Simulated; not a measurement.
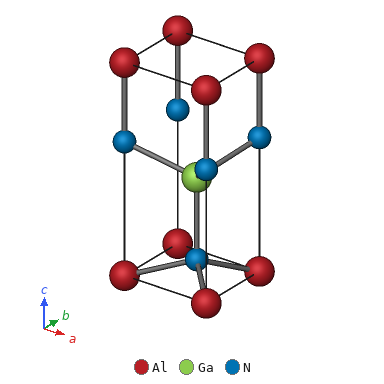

System: AlGaN₂, space group P3m1 (No. 156). The picture shows the cell.

Structure:
```
CELL_PARAMETERS angstrom
3.14528 0.00000 0.00000
-1.57264 2.72389 0.00000
0.00000 0.00000 5.09689
ATOMIC_POSITIONS crystal
Al 0.00000 0.00000 0.99926
Ga 0.66667 0.33333 0.49717
N 0.66667 0.33333 0.11180
N 0.00000 0.00000 0.62816
```

Computed with an electronic-structure code: one atom of a crystal moved over a plane, all else fixed, by plane-wave density functional theory with PAW datasets, free energies less that of the undisturbed cell. Level: LDA, no spin polarisation.

```csv
setting,value
wave cutoff,420 eV
k mesh,12×12×6
occupations,Gaussian
smearing width,0.05 eV
k shift,"(0, 0, 0) (mesh steps)"
start,as given
moved atom,1
direction 1,"(0.7071, 0.7071, 0) (Cartesian unit vector)"
direction 2,"(0, 0, 1) (Cartesian unit vector)"
```

Describe the result: the map of the energy change over displacement d2 and displacement d1. The grid: displacement d2 −0.45, −0.225, 0, 0.225, 0.45 Å; displacement d1 −0.45, −0.225, 0, 0.225, 0.45 Å.

At the origin the energy is lower than all eight neighbouring grid points, so a minimum lies at or close to the given structure. The energy change is least, 0.00 eV/cell, at displacement d2 of 0 Å and displacement d1 of 0 Å, and largest, 5.21 eV/cell, at displacement d2 of 0.45 Å and displacement d1 of 0.45 Å.

Energy change (eV/cell); rows displacement d1 (Å), columns displacement d2 (Å):
|  | −0.45 | −0.225 | 0 | 0.225 | 0.45 |
| --- | --- | --- | --- | --- | --- |
| −0.45 | 3.48 | 1.25 | 1.12 | 1.96 | 3.02 |
| −0.225 | 3.87 | 0.87 | 0.31 | 0.83 | 1.68 |
| 0 | 4.03 | 0.72 | 0.00 | 0.40 | 1.17 |
| 0.225 | 3.91 | 0.95 | 0.45 | 1.02 | 1.92 |
| 0.45 | 3.85 | 1.96 | 2.33 | 3.74 | 5.21 |

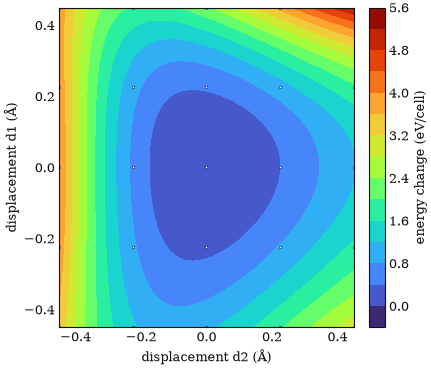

Limits of the calculation: reference crystal is not relaxed.

Cost: 25 of the runs behind this (LDA single point; inputs of 4 atoms) took 1.8 to 40 s of wall time each (median 26 s), on 1 to 2 threads of Intel Xeon 6975P-C (Granite Rapids) or Intel Xeon Platinum 8259CL (Skylake/Cascade Lake). Launch command of the longest: `dft run input.yaml --threads 1 --pin off --max-ram 2560MiB --backend cpu --events-out ev --progress --plain --runs-dir out`. The hosts were shared with other jobs. The program was a development build.
